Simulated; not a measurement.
Geometry relaxation of NbN (part 2 of 2)

Continued. System: NbN (slab, 6 atoms in the cell). Method: DFT PBEsol, scalar-relativistic, plane waves, PAW, no spin polarisation; cutoff 420 eV, 10×10×1 k-mesh, Gaussian smearing of 0.1 eV. The structure derives from an entry of the Crystallography Open Database. The input holds or restrains some coordinates. It belongs to a series of runs on one base structure; here: clean slab, lower half held.

Geometry of the input (Å; fractional positions):
```
2.8565  0.0000  0.0000
0.0000  2.9350  0.0000
0.0000  0.0000  22.9308
N  0.0000  0.0000  0.3707
Nb 0.5000  0.5000  0.4076
N  0.0000  0.5000  0.4815
Nb 0.5000  0.0000  0.5185
N  0.0000  0.0000  0.5924
Nb 0.5000  0.5000  0.6293
```

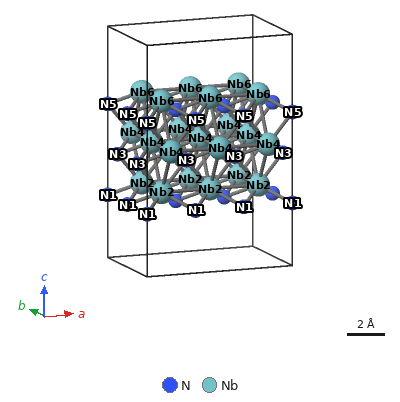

The structure as given in the input (ball-and-stick view of the 3 × 2 repeat of the cell, with the vacuum cut short, seen slightly off an axis; atoms are numbered from 1 in the order of the input). An atom can appear more than once, as a periodic image.

## What the program printed, continued
```
SCF iter   1: F=—  HF=-14626.384396 eV  |F-HF|=—  |Δ(HF+E_count)|=         —  Δρ=3.84e-3  dr2=1.97e-1  ethr=3.71e-4  p=0.055 e·Å  D=5.22e-2 V/Å  ΔV_dip=-1.20 eV  dr2_dipole=5.43e-2  V_vac-E_F(+/−)=5.28/6.47 eV  ⟨swp⟩=1.4  Hψ=3735  notcnv=0  defer=40
efield: sawtooth ramp at fractional position 0.9500 (handed on by an earlier solve), width 0.1000; the density the first Hamiltonian is built on has a dipole p = 0.055 e·Å; the dipole correction subtracts the counter field D = 5.22e-2 V/Å, which shifts the + side's vacuum level by -1.20 eV against the − side's; the planar-averaged density in the ramp window peaks in size at 1.5e-6 e/Å³
preconditioner: auto → LDOS  [metal: Δε(μ)=0.037 eV  Ē_g=7.983 eV  σ=0.100 eV  W_gap=0.20  n_scr=24 (ndim 8)  ℏωp=14.7 eV  f_vac=0.585  D(μ)=3.13/eV (n_scr^D=12)  β→1.0]
SCF iter   2: F=—  HF=-14626.378320 eV  |F-HF|=—  |Δ(HF+E_count)|=   6.08e-3  Δρ=2.35e-3  dr2=1.60e-2  ethr=3.65e-4  p=0.055 e·Å  D=5.22e-2 V/Å  ΔV_dip=-1.20 eV  dr2_dipole=4.99e-4  V_vac-E_F(+/−)=5.25/6.45 eV  ⟨swp⟩=2.4  Hψ=1570  notcnv=0  defer=40
SCF iter   3: F=—  HF=-14626.378812 eV  |F-HF|=—  |Δ(HF+E_count)|=   4.92e-4  Δρ=2.54e-3  dr2=2.04e-2  ethr=2.96e-5  p=0.053 e·Å  D=5.01e-2 V/Å  ΔV_dip=-1.15 eV  dr2_dipole=3.82e-4  V_vac-E_F(+/−)=5.26/6.41 eV  ⟨swp⟩=3.1  Hψ=2337  notcnv=0  defer=40
SCF iter   4: F=—  HF=-14626.375895 eV  |F-HF|=—  |Δ(HF+E_count)|=   2.92e-3  Δρ=6.26e-4  dr2=1.08e-3  ethr=2.96e-5  p=0.054 e·Å  D=5.08e-2 V/Å  ΔV_dip=-1.16 eV  dr2_dipole=2.46e-5  V_vac-E_F(+/−)=5.26/6.42 eV  ⟨swp⟩=2.0  Hψ=1744  notcnv=0  defer=40
SCF iter   5: F=—  HF=-14626.375704 eV  |F-HF|=—  |Δ(HF+E_count)|=   1.91e-4  Δρ=1.41e-4  dr2=5.61e-5  ethr=2.00e-6  p=0.054 e·Å  D=5.08e-2 V/Å  ΔV_dip=-1.16 eV  dr2_dipole=2.53e-6  V_vac-E_F(+/−)=5.25/6.42 eV  ⟨swp⟩=2.2  Hψ=1867  notcnv=0  defer=40
SCF iter   6: F=-14626.375722 eV  HF=-14626.375721 eV  |F-HF|=1.23e-6  |Δ(HF+E_count)|=   1.68e-5  Δρ=5.82e-5  dr2=6.95e-6  ethr=3.28e-8  p=0.054 e·Å  D=5.09e-2 V/Å  ΔV_dip=-1.17 eV  dr2_dipole=3.68e-7  V_vac-E_F(+/−)=5.25/6.42 eV  ⟨swp⟩=14.6  Hψ=6784  notcnv=0
SCF 2 converged in 6 iterations: F = -14626.375722 eV  dr2 = 6.95e-6
relax step   2: F+E_penalty+E_count = -14626.37572181 eV  Δ(F+E_penalty+E_count) = -1.599e-3 eV  max|allowed force component| = 5.401e-1 eV/Å  Δτ_max = 0.0453 Å  (6 SCF iters, dr2 threshold 1.77e-5 eV, accepted)
SCF iter   1: F=—  HF=-14626.383624 eV  |F-HF|=—  |Δ(HF+E_count)|=         —  Δρ=1.80e-3  dr2=4.43e-2  ethr=7.38e-4  p=0.054 e·Å  D=5.09e-2 V/Å  ΔV_dip=-1.17 eV  dr2_dipole=1.22e-2  V_vac-E_F(+/−)=5.25/6.42 eV  ⟨swp⟩=2.0  Hψ=2002  notcnv=0  defer=37
efield: sawtooth ramp at fractional position 0.9500 (handed on by an earlier solve), width 0.1000; the density the first Hamiltonian is built on has a dipole p = 0.054 e·Å; the dipole correction subtracts the counter field D = 5.09e-2 V/Å, which shifts the + side's vacuum level by -1.17 eV against the − side's; the planar-averaged density in the ramp window peaks in size at 1.1e-6 e/Å³
preconditioner: auto → LDOS  [metal: Δε(μ)=0.010 eV  Ē_g=7.992 eV  σ=0.100 eV  W_gap=0.06  n_scr=24 (ndim 8)  ℏωp=14.7 eV  f_vac=0.585  D(μ)=3.70/eV (n_scr^D=12)  β→1.0]
SCF iter   2: F=—  HF=-14626.382603 eV  |F-HF|=—  |Δ(HF+E_count)|=   1.02e-3  Δρ=1.09e-3  dr2=3.44e-3  ethr=8.20e-5  p=0.054 e·Å  D=5.08e-2 V/Å  ΔV_dip=-1.16 eV  dr2_dipole=3.97e-4  V_vac-E_F(+/−)=5.27/6.43 eV  ⟨swp⟩=1.5  Hψ=1522  notcnv=0  defer=38
SCF iter   3: F=—  HF=-14626.383058 eV  |F-HF|=—  |Δ(HF+E_count)|=   4.55e-4  Δρ=1.42e-3  dr2=5.72e-3  ethr=6.37e-6  p=0.055 e·Å  D=5.19e-2 V/Å  ΔV_dip=-1.19 eV  dr2_dipole=5.90e-5  V_vac-E_F(+/−)=5.26/6.45 eV  ⟨swp⟩=3.1  Hψ=2179  notcnv=0  defer=38
SCF iter   4: F=—  HF=-14626.382126 eV  |F-HF|=—  |Δ(HF+E_count)|=   9.33e-4  Δρ=2.98e-4  dr2=2.33e-4  ethr=6.37e-6  p=0.055 e·Å  D=5.15e-2 V/Å  ΔV_dip=-1.18 eV  dr2_dipole=4.71e-6  V_vac-E_F(+/−)=5.26/6.45 eV  ⟨swp⟩=2.0  Hψ=1644  notcnv=0  defer=38
SCF iter   5: F=-14626.382080 eV  HF=-14626.382081 eV  |F-HF|=1.40e-6  |Δ(HF+E_count)|=   4.43e-5  Δρ=5.41e-5  dr2=9.38e-6  ethr=3.38e-8  p=0.055 e·Å  D=5.15e-2 V/Å  ΔV_dip=-1.18 eV  dr2_dipole=5.86e-7  V_vac-E_F(+/−)=5.27/6.45 eV  ⟨swp⟩=12.0  Hψ=7463  notcnv=0
SCF 3 converged in 5 iterations: F = -14626.382080 eV  dr2 = 9.38e-6
relax step   3: F+E_penalty+E_count = -14626.38208003 eV  Δ(F+E_penalty+E_count) = -6.358e-3 eV  max|allowed force component| = 3.060e-2 eV/Å  Δτ_max = 0.0211 Å  (5 SCF iters, dr2 threshold 1.82e-5 eV, accepted)
SCF iter   1: F=—  HF=-14626.382048 eV  |F-HF|=—  |Δ(HF+E_count)|=         —  Δρ=1.19e-4  dr2=5.01e-5  ethr=6.67e-6  p=0.055 e·Å  D=5.15e-2 V/Å  ΔV_dip=-1.18 eV  dr2_dipole=5.80e-7  V_vac-E_F(+/−)=5.27/6.45 eV  ⟨swp⟩=1.4  Hψ=1777  notcnv=0
efield: sawtooth ramp at fractional position 0.9500 (handed on by an earlier solve), width 0.1000; the density the first Hamiltonian is built on has a dipole p = 0.055 e·Å; the dipole correction subtracts the counter field D = 5.15e-2 V/Å, which shifts the + side's vacuum level by -1.18 eV against the − side's; the planar-averaged density in the ramp window peaks in size at 1.4e-6 e/Å³
preconditioner: auto → LDOS  [metal: Δε(μ)=0.031 eV  Ē_g=7.987 eV  σ=0.100 eV  W_gap=0.17  n_scr=24 (ndim 8)  ℏωp=14.7 eV  f_vac=0.585  D(μ)=3.60/eV (n_scr^D=12)  β→1.0]
SCF iter   2: F=—  HF=-14626.382129 eV  |F-HF|=—  |Δ(HF+E_count)|=   8.14e-5  Δρ=7.88e-5  dr2=2.40e-5  ethr=9.27e-8  p=0.055 e·Å  D=5.15e-2 V/Å  ΔV_dip=-1.18 eV  dr2_dipole=1.55e-6  V_vac-E_F(+/−)=5.27/6.45 eV  ⟨swp⟩=2.9  Hψ=2178  notcnv=0
SCF iter   3: F=—  HF=-14626.382129 eV  |F-HF|=—  |Δ(HF+E_count)|=   4.14e-7  Δρ=5.12e-5  dr2=9.07e-6  ethr=4.44e-8  p=0.055 e·Å  D=5.15e-2 V/Å  ΔV_dip=-1.18 eV  dr2_dipole=3.06e-7  V_vac-E_F(+/−)=5.27/6.45 eV  ⟨swp⟩=2.6  Hψ=1913  notcnv=0
SCF iter   4: F=—  HF=-14626.382128 eV  |F-HF|=—  |Δ(HF+E_count)|=   9.66e-7  Δρ=1.18e-5  dr2=9.54e-7  ethr=1.68e-8  p=0.055 e·Å  D=5.15e-2 V/Å  ΔV_dip=-1.18 eV  dr2_dipole=1.31e-7  V_vac-E_F(+/−)=5.27/6.45 eV  ⟨swp⟩=2.4  Hψ=1653  notcnv=0
SCF iter   5: F=—  HF=-14626.382128 eV  |F-HF|=—  |Δ(HF+E_count)|=   3.79e-7  Δρ=6.96e-6  dr2=1.60e-7  ethr=1.77e-9  p=0.055 e·Å  D=5.15e-2 V/Å  ΔV_dip=-1.18 eV  dr2_dipole=1.98e-8  V_vac-E_F(+/−)=5.27/6.45 eV  ⟨swp⟩=2.5  Hψ=1895  notcnv=0
SCF iter   6: F=-14626.382129 eV  HF=-14626.382129 eV  |F-HF|=3.35e-8  |Δ(HF+E_count)|=   1.28e-7  Δρ=1.91e-6  dr2=8.36e-9  ethr=1.85e-10  p=0.055 e·Å  D=5.15e-2 V/Å  ΔV_dip=-1.18 eV  dr2_dipole=6.52e-10  V_vac-E_F(+/−)=5.27/6.45 eV  ⟨swp⟩=9.1  Hψ=5292  notcnv=0
SCF 4 converged in 6 iterations: F = -14626.382129 eV  dr2 = 8.36e-9
relax step   4: F+E_penalty+E_count = -14626.38212865 eV  Δ(F+E_penalty+E_count) = -4.861e-5 eV  max|allowed force component| = 6.191e-3 eV/Å  Δτ_max = 0.0022 Å  (6 SCF iters, accepted)
SCF converged after 6 iterations
Free energy (F): -14626.382129 eV
Harris-Foulkes:  -14626.382129 eV  (|F-HF|=3.35e-8)
Internal energy: -14626.364124 eV  (E = F + TS)
E sigma→0 (E₀):  -14626.373126 eV
Entropy (-TS):   -0.018005 eV (-3.001 meV/atom)
Fermi energy:    2.498991 eV
Dipole field:    D = 0.051504 V/Å  (p = 0.054720 e·Å, saw-weighted, corrected)
Work function:   Φ+ = 5.2659 eV   Φ− = 6.4469 eV
Levels:          The Fermi level and band energies are counted from a zero that moves with the ramp; work functions are not
--- Per-component energies (eV) ---
  E_band       = -927.864675
  E_kinetic    = 1570.153185
  E_local      = -57000.789220  (includes V_loc(G=0)·N_el)
  E_nonlocal   = 496.320770
  E_hartree    = 27625.673990
  E_xc         = -701.142336
  E_vxc        = -864.451293  (∫ρ·V_xc dr)
  E_paw        = -9417.726893  (= ΣΔE_a)
  E_vpaw       = -379.906704  (= ΣTr[D̂ρ^β])
  E_aug_tail   = 0.000280  (compensation charges beyond the density's cutoff)
  E_efield     = 0.001409  (sawtooth field / dipole correction)
  E_vefield    = -0.544674  (∫n·V_field dr)
  E_ewald      = 22800.494267
  E_core_change = 0.650423  (= ΣΔE_core)
  E_smearing   = -0.018005  (= −TS)
  E_closure    = 0.000000  (closes the sum)
  Σ components = -14626.382129   (vs F -14626.382129, Δ=0.00e0)
--- Forces (eV/Å), atoms counted from 1 ---
  atom   1  N      0.00000000     0.00000000     3.03283951
  atom   2  Nb     0.00000000     0.00000000    -3.23479460
  atom   3  N      0.00000000     0.00000000     0.20407325
  atom   4  Nb     0.00000000     0.00000000    -0.00228147
  atom   5  N      0.00000000     0.00000000     0.00619138
  atom   6  Nb     0.00000000     0.00000000    -0.00608153
  max |Σ_I F_I| component: 5.35e-5 eV/Å
--- Band table (eV; the first three rows and the last of 36) ---
  k-point 0: bands = ["-52.7281", "-52.6156", "-52.5390", "-29.2942", "-28.8545", "-28.5493", "-28.4048", "-28.3931", "-28.3457", "-28.2933", "-28.1818", "-28.1378", "-13.6377", "-12.7097", "-11.0822", "-4.1446", "-2.8794", "-1.7403", "-1.3124", "-1.1510", "-0.6921", "-0.6238", "-0.4950", "-0.4150", "0.0245", "1.2095", "1.7930", "1.8969", "5.2793", "5.5421", "5.6633", "5.7490", "5.7999"]
  k-point 1: bands = ["-52.7182", "-52.6067", "-52.5333", "-29.2719", "-28.8658", "-28.6375", "-28.4291", "-28.3942", "-28.3927", "-28.2858", "-28.2539", "-28.1308", "-13.5168", "-12.6200", "-10.9760", "-4.0645", "-2.9213", "-1.8953", "-1.7709", "-1.0654", "-0.7506", "-0.6523", "-0.5069", "0.0063", "0.1759", "1.2313", "1.5621", "2.0827", "4.7779", "5.0755", "5.2873", "5.3132", "5.7786"]
  k-point 2: bands = ["-52.6922", "-52.5829", "-52.5191", "-29.2275", "-28.9374", "-28.8315", "-28.5668", "-28.5175", "-28.3659", "-28.3622", "-28.2665", "-28.1125", "-13.1959", "-12.3964", "-10.7026", "-3.9006", "-3.1896", "-2.6171", "-1.8736", "-1.3467", "-1.0831", "-0.3299", "-0.1632", "-0.0266", "0.8507", "1.0236", "1.6239", "2.4525", "4.1699", "4.5004", "4.7456", "4.9933", "5.2753"]
  k-point 35: bands = ["-52.5118", "-52.3955", "-52.3825", "-29.2626", "-29.2580", "-29.2352", "-29.1374", "-29.0521", "-28.8969", "-28.6031", "-28.4619", "-28.4458", "-12.7669", "-12.4084", "-10.6139", "-3.9958", "-3.9029", "-3.8027", "-3.7573", "-2.3357", "-2.1544", "-1.5444", "-0.5786", "0.8123", "1.9390", "2.7533", "4.0407", "4.0669", "5.7607", "6.1300", "6.2874", "6.5586", "7.3736"]
--- Relaxed structure (4 steps of the walk, 4 accepted, 0 SCFs on fresh bases) ---
  F+E_penalty+E_count = -14626.38212865 eV   max|allowed force component| = 6.191e-3 eV/Å
  atoms:
    - { symbol: N, position: [0.0, 0.0, 0.3706809911] }
    - { symbol: Nb, position: [0.5, 0.5, 0.4076292794] }
    - { symbol: N, position: [0.0, 0.5, 0.4815258559] }
    - { symbol: Nb, position: [0.5, 0.0, 0.5195135231230924] }
    - { symbol: N, position: [0.0, 0.0, 0.5933780629472264] }
    - { symbol: Nb, position: [0.5, 0.5, 0.6294452875297057] }
```

## Results in brief

| quantity | value |
| --- | --- |
| outcome | converged under the restraints of the input |
| electrons treated | 54 |
| free energy | −14626.3821 eV |
| work function, top face | 5.27 eV |
| work function, bottom face | 6.45 eV |
| Fermi energy | 2.499 eV |
| gap on the k-point mesh | none (metallic) |
| final volume | 192.25 Å³ |
| work function (upper face) | 5.27 eV |
| largest force (length of the vector) at the end, held atoms and coordinates included | 3.235 eV/Å |
| hardware | 1 thread of an Arm (aarch64) CPU, shared host |
| wall time | 89 s |
| peak memory | 0.46 GiB |
